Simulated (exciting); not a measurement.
**Energy of Pd along an even scaling of the cell**

System: Pd (Fm-3m, 1 atom in the cell).
Method: Kohn-Sham DFT of a periodic cell, PBE, all-electron LAPW+lo, shipped species files, no spin polarisation (exciting sodium).

The 7 runs differ only in the geometry, by an even scaling of the cell at fixed fractional positions. The structure derives from an entry of the Crystallography Open Database.

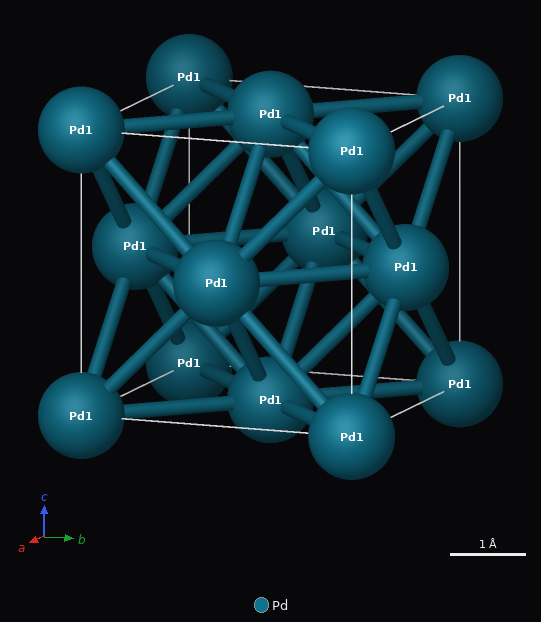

Figure 1. The structure of run 4 (ball-and-stick view of the cell 4 times as large as that of the calculation, set on its symmetry axes, seen slightly off an axis; atoms are numbered from 1 in the order of the input).

## Input of run 4
```
<input>
  <title>Pd</title>
  <structure speciespath="./" tshift="false">
    <crystal scale="1">
      <basevect>0.000000000000 3.678351901584 3.678351901584</basevect>
      <basevect>3.678351901584 0.000000000000 3.678351901584</basevect>
      <basevect>3.678351901584 3.678351901584 0.000000000000</basevect>
    </crystal>
    <species speciesfile="Pd.xml" rmt="2.3">
      <atom coord="0.000000000000 0.000000000000 0.000000000000"/>
    </species>
  </structure>
  <groundstate do="fromscratch" ngridk="12 12 12" rgkmax="9" gmaxvr="14" lmaxapw="10" lmaxmat="10" lmaxvr="8" xctype="GGA_PBE" stype="Fermi Dirac" swidth="0.00183747" nempty="12" ValenceRelativity="iora*" epsengy="1e-05" epspot="1e-05" maxscl="60" tforce="true" outputlevel="normal"/>
</input>
```

Command:
```bash
OMP_NUM_THREADS=1 exciting_smp
```

Run 2 has the same physical settings and fractional positions; its lattice vectors (Å) are:
```
   0.000000    1.920193    1.920193
   1.920193    0.000000    1.920193
   1.920193    1.920193    0.000000
```

## Results, with one run withheld

```tsv
run	volume per atom (Å³)	free energy per atom, from the lowest run given (meV)
1	13.865	91.66
2	14.160	?
3	14.455	30.94
4	14.750	13.69
5	15.045	4.29
6	15.340	0.00
7	15.635	3.21
```

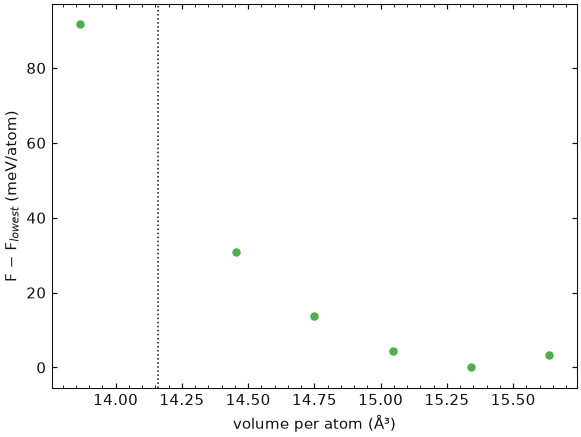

Figure 2. Free energy per atom of the runs given; the dotted line marks run 2.

Fit the runs given and predict run 2.

A cubic polynomial in V^(−2/3) (the Birch–Murnaghan form), fitted to the 6 runs given, misses them by at most 0.50 meV per atom. With x = V^(−2/3) − 0.16568 Å⁻², it reads F = 10.412 + 5250.6 x + 7.0268e+05 x² + 2.095e+06 x³ (meV per atom). At run 2 it gives 56.68 meV per atom, and the run itself gives 55.86. The fit has its minimum at 15.354 Å³ per atom, where V d²F/dV² gives 165 GPa: the bulk modulus at this level, since symmetry fixes the shape and the positions.

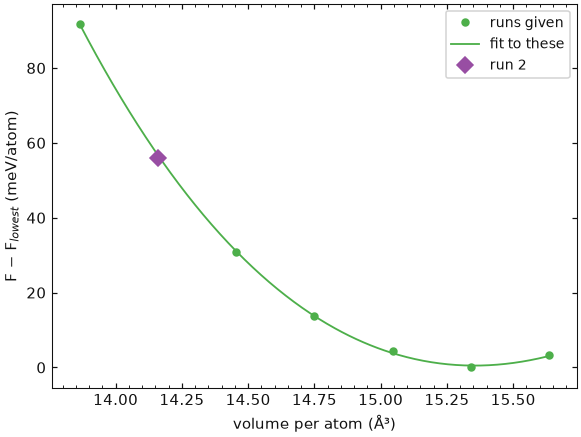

Figure 3. The fit and the withheld run.

## Some lines of the output (run 2)
```
[...]
 Absolute change in total energy   (target) :  0.193814E-03  ( 0.100000E-04)
 Total energy                               :     -5047.04670687
 Fermi energy                               :         0.37720216
 DOS at Fermi energy (states/Ha/cell)       :        64.25070546
 Absolute change in total energy   (target) :  0.101375E-04  ( 0.100000E-04)
 Total energy                               :     -5047.04670557
 DOS at Fermi energy (states/Ha/cell)       :        64.25070952
 Absolute change in total energy   (target) :  0.129399E-05  ( 0.100000E-04)
 Total energy                               :     -5047.04670698
 Fermi energy                               :         0.37720215
 DOS at Fermi energy (states/Ha/cell)       :        64.25070620
 Absolute change in total energy   (target) :  0.140773E-05  ( 0.100000E-04)
 Total energy                               :     -5047.04670613
 DOS at Fermi energy (states/Ha/cell)       :        64.25070829
```

Wall time of the runs: PBE single point, 19 s; PBE equation of state (6 runs), 18 to 22 s each. They ran on one thread of Arm Neoverse V2. This isn't a like-for-like benchmark. The hosts were shared, so the times are rough.
